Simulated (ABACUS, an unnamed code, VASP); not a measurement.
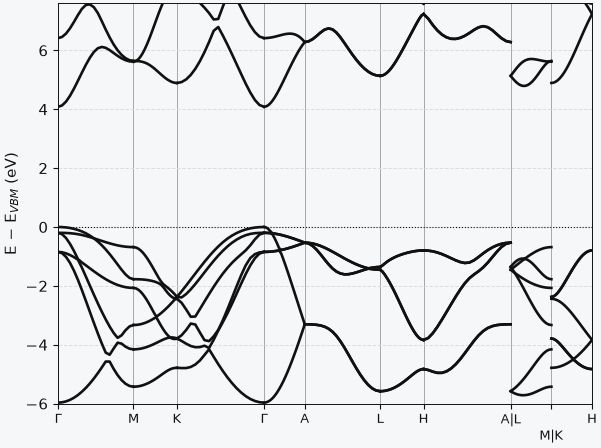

Band structure. Energies are counted from the top of the valence band.

> Which of these calculations gave it?
A. wurtzite AlN, space group P6_3mc, 4 atoms in the cell (a = 3.128 Å, c = 5.016 Å (hexagonal axes)); LDA
B. rocksalt BaTe, space group Fm-3m, 2 atoms in the primitive cell (cubic a = 6.820 Å); LDA
C. zincblende AlAs, space group F-43m, 2 atoms in the primitive cell (cubic a = 5.661 Å); PBE

A. The bands leave a gap. The gap along this path is 4.08 eV and direct: both edges lie at Γ. The top valence level at Γ is a single band, not degenerate (spin aside). The next level lies only 0.20 eV lower. The top valence band spans 2.4 eV and the lowest conduction band 3.1 eV. A hexagonal (primitive) lattice: the path Γ–M–K–Γ–A–L–H–A|L–M|K–H runs through the special points of its Brillouin zone.

VASP 6.6.1; LDA, VASP PAW LDA potentials, release 64 (Al, N), no spin polarisation, no spin-orbit coupling, 12×12×8 k mesh, 450 eV cutoff.

LDA, GGA and most meta-GGA functionals understate gaps. The cell was derived from a database entry in an earlier step, so it needn't be the measured one.

Time and hardware:

- VASP: 35 s of wall time on 4 cores (one MPI rank each) of an Intel Xeon Platinum 8375C (Ice Lake), started by `mpirun -np 4 vasp_std > vasp.out`.

The time is that of one run on a host shared with other jobs, which can slow it.
